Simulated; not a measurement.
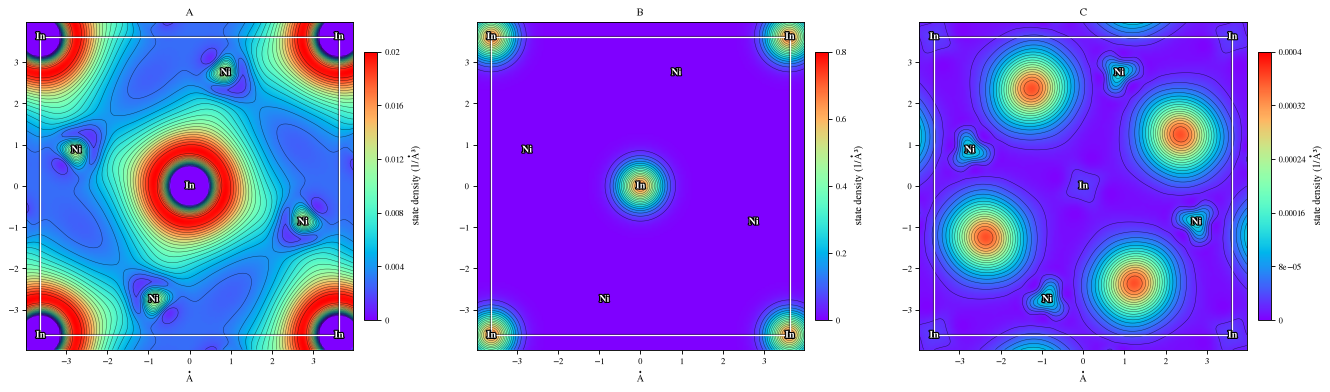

Lu$_{2}$InNi$_{2}$: densities of the states in three energy windows, on the (001) plane of the conventional cell.

Space group P4/mbm; the calculation finds a residual pressure of about 6 GPa at this fixed cell; computed without spin polarisation. The cell comes from a database of computed structures, not from a measurement.

The calculation used an electronic-structure code, DFT PBE, scalar-relativistic, plane waves, PAW.

In a PAW calculation such maps are meaningful between the atoms, not at the nuclei.

```
Lu In Ni
1.0
     7.23597    0.00000    0.00000
     0.00000    7.23597    0.00000
     0.00000    0.00000    3.44271
Lu In Ni
4 2 4
Direct
  0.17271 0.67271 0.50000
  0.82729 0.32729 0.50000
  0.32729 0.17271 0.50000
  0.67271 0.82729 0.50000
  0.50000 0.50000 0.00000
  0.00000 0.00000 0.00000
  0.62053 0.12053 0.00000
  0.37947 0.87947 0.00000
  0.87947 0.62053 0.00000
  0.12053 0.37947 0.00000
```

### Match the panels to the energy ranges (zero at the Fermi level): −26.53 to −26.14 eV, −14.29 to −13.97 eV and −8.5 to −5.6 eV.

Panel A: −8.5 to −5.6 eV, the lower third of the occupied valence band, mainly In 5s (35 %), Lu 6s (20 %) and Lu 5d (15 %).
Panel B: −14.29 to −13.97 eV, a separate group of bands (semicore or deep states), mainly In 4d (over 95 %).
Panel C: −26.53 to −26.14 eV, a separate group of bands (semicore or deep states), mainly Lu 5p (over 95 %).
The characters are Löwdin shares on a minimal set of atomic orbitals.

Of two timed runs behind this (inputs of 10 atoms), the shorter took 2.8 min of wall time and the longer 3.1 min, on 2 threads of Arm Neoverse N1. Launch command: `dft run input.yaml --threads 2 --pin off --max-ram 4096MiB --backend cpu --events-out ev --progress --plain --runs-dir out`. The hosts were shared, and the program was a development build.
